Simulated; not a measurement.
**WN2: a failed or faulty run and its cure**

System: WN2 (P-6m2, 3 atoms in the cell).
Method of run A: DFT, PBE, plane waves, PAW.

The structure derives from a Materials Project entry. Text and figures count atoms from 1; the logs count them from 0 in places.

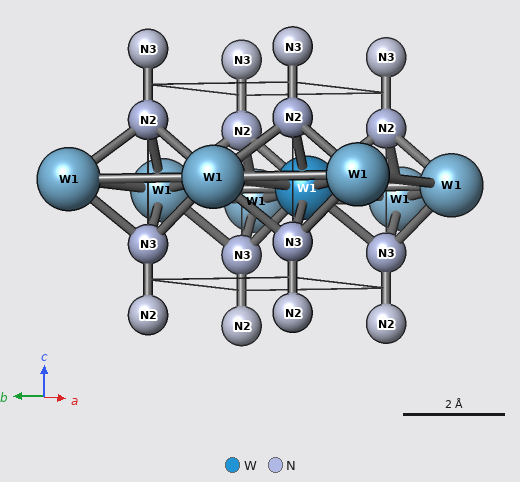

Fig. 1: The input geometry (ball-and-stick view of the cell of the calculation, seen at an oblique angle; neighbours outside the cell are drawn fainter; atoms are numbered from 1 in the order of the input).

**The input, run A**
```yaml
crystal:
  lattice:
    - [2.9164117219, 0.0, 0.0]
    - [-1.4582058609, 2.525686639, 0.0]
    - [0.0, 0.0, 3.90110873]
  atoms:
    - { symbol: W, position: [0.6666666667, 0.3333333333, 0.5] }
    - { symbol: "N", position: [1.0, 0.0, 0.81824904] }
    - { symbol: "N", position: [1.0, 0.0, 0.18175096] }
basis:
  ecutwfc: "520 ev"
kpoints:
  mp_grid: { grid: [12, 12, 8] }
hamiltonian:
  xc: pbe
scf:
  occupations: { method: gaussian, width: 0.05 }
  max_iter: 100
output:
  forces: true
  eigenvalues: true
  stress: true
```

Launched with:
```bash
dft run input.yaml --threads 1 --pin off --max-ram 2560MiB --backend cpu --events-out ev --progress --plain --runs-dir out
```

Hardware: 1 thread of Intel Xeon (Granite Rapids), 32 GiB of memory available, shared host.

**Output (run A)**
```
Error: YAML parse error: error: line 11 column 12: unknown unit factor `ev` — a unit is read by its exact case: `eV` is a unit here, `ev` is not
  --> <input>:11:12
   |
 9 |     - { symbol: "N", position: [1.0, 0.0, 0.18175096] }
10 | basis:
11 |   ecutwfc: "520 ev"
   |            ^ unknown unit factor `ev` — a unit is read by its exact case: `eV` is a unit here, `ev` is not
12 | kpoints:
13 |   mp_grid: { grid: [12, 12, 8] }
   |
```

Question: Diagnose this run and give a change of the input that cures it.

Answer: This input holds a deliberate fault: a cutoff in the wrong unit (`basis.ecutwfc`). The program refused the input: “YAML parse error: error: line 11 column 12: unknown unit factor `ev` — a unit is read by its exact case: `eV` is a unit here, `ev` is not --> <input>:11:12 | 9 | - { symbol: "N", position: [1.0, 0.0, 0.18175096] } 10 | basis: 11 | ecutwfc: "520 ev" | ^ unknown unit factor `ev` — a unit is read by its exact case: `eV` …”

A run of the same system that converges differs from this input as follows (lines with − go, lines with + come):
```diff
-  ecutwfc: "520 ev"
+  ecutwfc: 420
-  max_iter: 100
```

**Output, shortened to warnings, some set-up lines, iterations and results (run B)**
```
Basis set: ecut = 420 eV, 565 PW (Γ), exchange–correlation on 40×40×54 points (8 copies of the dense FFT grid, shifted against one another)
Symmetry: 12 space group operations
k-points: 95 of 1152 (time reversal used)
Initial density: superposition of atomic densities (neutral atoms: chi_scale 0, normalization atom), corrected by the library's trained network
[...]
SCF iter   1: F=—  HF=-11153.612200 eV  |F-HF|=—  |Δ(HF+E_count)|=         —  Δρ=1.05e-2  dr2=1.62e-2  ethr=1.77e-3  ⟨swp⟩=6.0  Hψ=8150  notcnv=0
SCF iter   2: F=—  HF=-11153.612376 eV  |F-HF|=—  |Δ(HF+E_count)|=   1.76e-4  Δρ=5.05e-3  dr2=2.84e-3  ethr=6.74e-5  ⟨swp⟩=1.1  Hψ=2294  notcnv=0
SCF iter   3: F=—  HF=-11153.613121 eV  |F-HF|=—  |Δ(HF+E_count)|=   7.45e-4  Δρ=5.85e-4  dr2=6.59e-5  ethr=1.19e-5  ⟨swp⟩=1.7  Hψ=1880  notcnv=0
SCF iter   4: F=—  HF=-11153.613115 eV  |F-HF|=—  |Δ(HF+E_count)|=   6.08e-6  Δρ=1.26e-4  dr2=1.19e-6  ethr=2.74e-7  ⟨swp⟩=2.0  Hψ=2198  notcnv=0
SCF iter   5: F=-11153.613116 eV  HF=-11153.613116 eV  |F-HF|=2.53e-8  |Δ(HF+E_count)|=   1.42e-6  Δρ=2.29e-5  dr2=4.13e-8  ethr=4.96e-9  ⟨swp⟩=2.0  Hψ=2547  notcnv=0
SCF iter   6: F=-11153.613116 eV  HF=-11153.613116 eV  |F-HF|=5.42e-10  |Δ(HF+E_count)|=   3.19e-8  Δρ=3.49e-6  dr2=1.30e-9  ethr=1.72e-10  ⟨swp⟩=3.1  Hψ=5761  notcnv=0
SCF 1 converged in 6 iterations: F = -11153.613116 eV  dr2 = 1.30e-9
SCF converged after 6 iterations
Free energy (F): -11153.613116 eV
Harris-Foulkes:  -11153.613116 eV  (|F-HF|=5.42e-10)
Internal energy: -11153.613116 eV  (E = F + TS)
E sigma→0 (E₀):  -11153.613116 eV
Fermi energy:    18.246275 eV
--- Per-component energies (eV) ---
  E_band       = -87.284716
  E_kinetic    = 715.500057
  E_local      = -1062.700872  (includes V_loc(G=0)·N_el)
  E_nonlocal   = 90.145739
  E_hartree    = 362.409435
  E_xc         = -387.452445
  E_vxc        = -392.073201  (∫ρ·V_xc dr)
  E_paw        = -8816.777475  (= ΣΔE_a)
  E_vpaw       = -162.974937  (= ΣTr[D̂ρ^β])
  E_aug_tail   = 0.000148  (compensation charges beyond the density's cutoff)
  E_ewald      = -2054.737703
  E_smearing   = -0.000000  (= −TS)
  E_closure    = 0.000000  (closes the sum)
  Σ components = -11153.613116   (vs F -11153.613116, Δ=0.00e0)
--- Forces (eV/Å), atoms counted from 1 ---
  atom   1  W     -0.00000000    -0.00000000     0.00000000
  atom   2  N      0.00000000     0.00000000     0.03824191
  atom   3  N     -0.00000000     0.00000000    -0.03824191
  max |Σ_I F_I| component: 2.22e-16 eV/Å
--- Stress (GPa, compression-positive) ---
        3.019671       0.000000       0.000000
        0.000000       3.019671       0.000000
        0.000000       0.000000       3.991166
  P = ⅓ Tr σ = 3.3435 GPa (33.435 kbar)
```

**The two runs side by side**

| quantity | run A | run B |
| --- | --- | --- |
| outcome | refused | converged |
| free energy per atom (eV) | – | −3717.8710 |
| gap on the mesh (eV) | – | 1.13 |
| pressure (GPa) | – | 3.34 |
| volume per atom (Å³) | – | 9.58 |
| largest force (eV/Å) | – | 0.038 |
| SCF iterations | – | 6 |
| irreducible k-points | – | 95 |
| plane waves at Γ | – | 565 |

Notes on run B: Spin–orbit coupling is left out, which matters for W.
